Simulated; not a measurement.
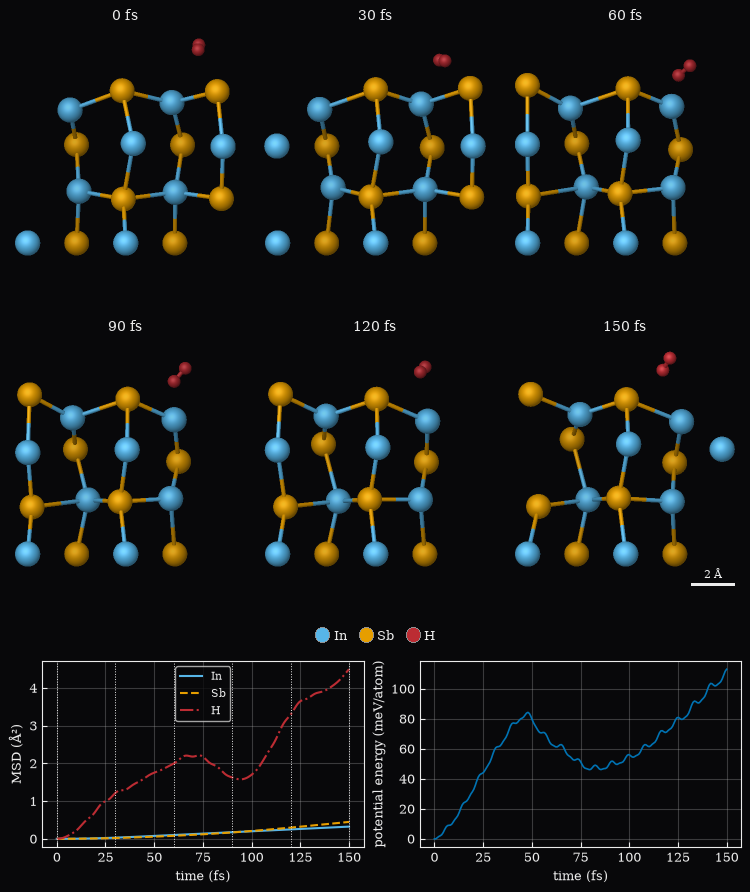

A Born-Oppenheimer molecular dynamics run of H2 on InSb(110) (18 atoms in the cell), 150 fs long. It starts from the last geometry of an earlier run, with fresh velocities. Frames and the history of the run. A ball-and-stick model of the simulation cell, with the vacuum cut short, seen along the b axis. Atoms that leave the cell re-enter on the other side. Bonds to atoms that aren't drawn are left out.

Level of theory: DFT LDA, scalar-relativistic, plane waves, PAW. Settings: plane-wave cutoff 420 eV; k-point mesh 2 × 2 × 1; Fermi-Dirac smearing 0.05 eV; low-accuracy preset; 4 atoms held fixed; Nosé-Hoover thermostat (NVT); set temperature 1400 K; time step 0.75 fs; thermostat time 3.0 fs.

What do the frames and curves show?

Answer. Over the second half the temperature averages 1401 K (spread ±47 K). The potential energy still changes at the end, so equilibrium isn't shown. The potential energy in the second half lies on average 69.9 meV per atom above the first frame. Root-mean-square distances from the starting positions over the second half, with the common drift of all atoms taken out: H 1.68 Å, Sb 0.52 Å, In 0.48 Å. The run lasts only 150 fs, too short to tell vibration from diffusion. The conserved quantity stays between −0.0052 and 0.13 meV per atom of its start. A straight-line fit has a slope that amounts to +0.013 meV per atom over 150 fs (under 0.1 % of the mean kinetic energy), and the ripple about it is 0.9 % of the kinetic energy's fluctuation. With a drift under 2 % and a ripple under 7 %, the integration is accurate. The thermostat's time constant is so short that it disturbs the motion.

Limits of the set-up: the program's low-accuracy preset was used; the periodic images lie only 6.5 Å apart, so the values are limited by the cell's size.

The run took 11 min on 4 threads of Intel(R) Xeon(R) 6975P-C (Granite Rapids), with other jobs on the host, peak memory 3.1 GiB.

PAW datasets: the set soft_1.
